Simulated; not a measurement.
Single-point calculation of TaN (part 4 of 4)

TaN (P6₃/mmc, 4 atoms in the cell); DFT PBEsol+U, scalar-relativistic, plane waves, PAW, Ueff = 4 eV on Ta atom 1 d; Ueff = 4 eV on Ta atom 2 d, spin-polarised; cutoff 420 eV, 7×7×4 k-mesh, Gaussian smearing of 0.05 eV, collinear spins. The structure derives from an entry of the Crystallography Open Database. It belongs to a series of runs on one base structure; here: from atoms, default search.

Geometry of the input (Å; fractional positions):
```
3.0480  0.0000  0.0000
-1.5240  2.6396  0.0000
0.0000  0.0000  4.9180
Ta 0.0000  0.0000  0.0000
Ta 0.0000  0.0000  0.5000
N  0.3333  0.6667  0.2500
N  0.6667  0.3333  0.7500
```

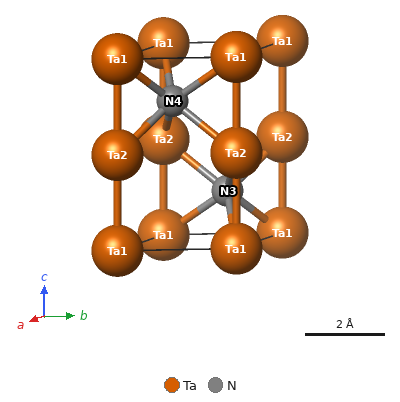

The structure (ball-and-stick view of the cell of the calculation, seen slightly off an axis; atoms are numbered from 1 in the order of the input).

## What the program printed, continued
```
--- Per-component energies (eV) ---
  E_band       = -35.424789
  E_kinetic    = 1020.428929
  E_local      = -1153.192512  (includes V_loc(G=0)·N_el)
  E_nonlocal   = 130.534515
  E_hartree    = 404.068883
  E_xc         = -561.410290
  E_vxc        = -570.603521  (∫ρ·V_xc dr)
  E_hubbard    = 9.228126  (on-site DFT+U / exact-exchange correction)
  E_vhub       = 3.092338  (the Hubbard potential's part of the band-sum identity)
  E_paw        = -16794.238888  (= ΣΔE_a)
  E_vpaw       = -273.822827  (= ΣTr[D̂ρ^β])
  E_aug_tail   = 0.000524  (compensation charges beyond the density's cutoff)
  E_ewald      = -3418.625152
  E_core_change = 0.483491  (= ΣΔE_core)
  E_smearing   = -0.001789  (= −TS)
  E_closure    = 0.000000  (closes the sum)
  Σ components = -20362.724163   (vs F -20362.724163, Δ=0.00e0)
--- Forces (eV/Å), atoms counted from 1 ---
  atom   1  Ta    -0.00000000    -0.00000000     0.00000000
  atom   2  Ta     0.00000000    -0.00000000     0.00000000
  atom   3  N     -0.00000000    -0.00000000     0.00000000
  atom   4  N      0.00000000     0.00000000     0.00000000
  max |Σ_I F_I| component: 5.55e-17 eV/Å
--- Stress (GPa, compression-positive) ---
       23.995074       0.000000       0.000000
       -0.000000      23.995074       0.000000
        0.000000       0.000000     110.342500
  P = ⅓ Tr σ = 52.7775 GPa (527.775 kbar)
--- Band table (eV; the first three rows and the last of 48) ---
  k-point 0 ↑: bands = ["-46.1601", "-45.8601", "-14.3924", "-12.6022", "-12.6022", "-12.2277", "-12.2277", "-11.3430", "3.9797", "7.4443", "12.6555", "15.3018", "15.3018", "17.3819", "19.3372", "19.3372", "19.3485", "21.2997", "21.2997", "22.6889", "22.6889", "25.6480", "27.0630", "28.3098"]
  k-point 1 ↑: bands = ["-46.1160", "-45.9040", "-14.0072", "-12.5486", "-12.5486", "-12.2840", "-12.2840", "-11.8671", "4.4174", "6.7523", "13.5868", "15.6873", "15.6873", "17.1857", "18.2845", "18.2845", "19.7944", "21.8188", "21.8188", "23.6119", "23.6119", "26.2955", "26.6139", "27.2865"]
  k-point 2 ↑: bands = ["-46.0099", "-46.0099", "-13.0043", "-13.0043", "-12.4177", "-12.4177", "-12.4177", "-12.4177", "5.4882", "5.4882", "15.4847", "15.4847", "16.7638", "16.7638", "16.7638", "16.7638", "22.7685", "22.7685", "23.1555", "23.1555", "23.1555", "23.1555", "27.8922", "27.8922"]
  k-point 23 ↓: bands = ["-45.9518", "-45.9518", "-13.0638", "-13.0638", "-12.8497", "-12.8497", "-12.8057", "-12.8057", "6.5395", "6.5395", "14.7185", "14.7185", "15.8608", "15.8608", "17.1638", "17.1638", "22.4040", "22.4040", "24.0135", "24.0135", "25.8721", "25.8721", "28.2844", "28.2844"]
Occupation matrices written to [file]
--- Löwdin populations: 4 sites ---
  site symbol       q [e]    m [muB]
     0     Ta     12.2274     0.0000
     1     Ta     12.2274     0.0000
     2      N      5.6968    -0.0000
     3      N      5.6968    -0.0000
  spilling = 0.004215 (of n_electrons = 36.000000)
--- Occupation matrices: 2 shells (run DFT+U table (all-electron-ortho-atomic); ε = 4.75e-4) ---
  Ta0 d_5D: site group D3d (-3m)
  Ta0 d_5D up     Tr n = 1.9205  λ = 0.312 0.312 0.388 0.388 0.521  [2× x2-y2 0.29 Eg(1.00) | 2× xz 0.29 Eg(1.00) | z2 1.00 A1g(1.00)]
  Ta0 d_5D dn     Tr n = 1.9205  λ = 0.312 0.312 0.388 0.388 0.521  [2× x2-y2 0.29 Eg(1.00) | 2× xz 0.29 Eg(1.00) | z2 1.00 A1g(1.00)]
  Ta1 d_5D: site group D3d (-3m)
  Ta1 d_5D up     Tr n = 1.9205  λ = 0.312 0.312 0.388 0.388 0.521  [2× x2-y2 0.29 Eg(1.00) | 2× xz 0.29 Eg(1.00) | z2 1.00 A1g(1.00)]
  Ta1 d_5D dn     Tr n = 1.9205  λ = 0.312 0.312 0.388 0.388 0.521  [2× x2-y2 0.29 Eg(1.00) | 2× xz 0.29 Eg(1.00) | z2 1.00 A1g(1.00)]
  Tr n, λ and their labels are of the run-group-symmetrised matrices; stabiliser: 48 of 48 elements of G0×{1,Θ} (closed), max defect 3.1e-6 at τ = 1.0e-4
```

## Results in brief

```tsv
quantity	value
outcome	converged
space group (tolerance 0.01 Å)	P6₃/mmc (194)
electrons treated	36
free energy	−20362.7242 eV
Fermi energy	23.088 eV
gap on the k-point mesh	none (metallic)
net moment of the cell	0.00 μB
integrated absolute moment	0.00 μB
pressure	52.78 GPa
largest force (length of the vector)	under 0.001 eV/Å
hardware	2 threads of Arm Neoverse V2, 24 GiB of memory available, shared host
wall time	87 s (CPU time 2.8 min)
peak memory	0.62 GiB
```

## Notes

The program warns: starting moments were lost or changed. Spin–orbit coupling is left out, which matters for Ta.
